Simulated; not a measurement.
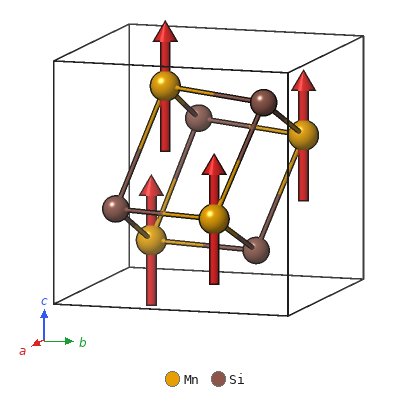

Ball-and-stick drawing of the structure, looking slightly off an axis. The simulation cell is outlined; an atom on or near a face, edge or corner is repeated at each equivalent position. Arrows are the site magnetic moments above 0.25 μB (those induced on non-metal atoms are left out); longer means larger, and red and blue are up and down (without spin-orbit coupling the axis itself is arbitrary).

This is the state reached for MnSi. The calculation: unnamed code, DFT PBE, scalar-relativistic, plane waves, PAW, with 420 eV cutoff, the zone sampled with 8×8×8 points, Gaussian smearing of 0.1 eV, collinear spins.

**Which kind of magnetic order is this?**

Ferromagnetic (within this cell). Site moments: 4 Mn +0.7 μB. The net spin moment of the whole cell is 3.0 μB.

The starting point was a structure based on an entry of the Crystallography Open Database. The cell was then strained or its atoms displaced on purpose. The atoms were relaxed in a fixed cell with DFT PBE, scalar-relativistic, plane waves, PAW.

At this level of theory the cell isn't at rest (compressed, at 34 GPa), so its distances can differ from those at equilibrium, the more so the softer the solid, and its magnetic state may change on relaxation.

Timing: the PBE relaxation behind this (8 atoms in its input) took 63 s of wall time on one thread of Intel Xeon 6975P-C (Granite Rapids), with a peak memory of 0.58 GiB. Command: `dft run input.yaml --threads 1 --pin off --max-ram 2560MiB --backend cpu --events-out ev --progress --plain --runs-dir out`. The host was shared with other jobs. The program was a development build.
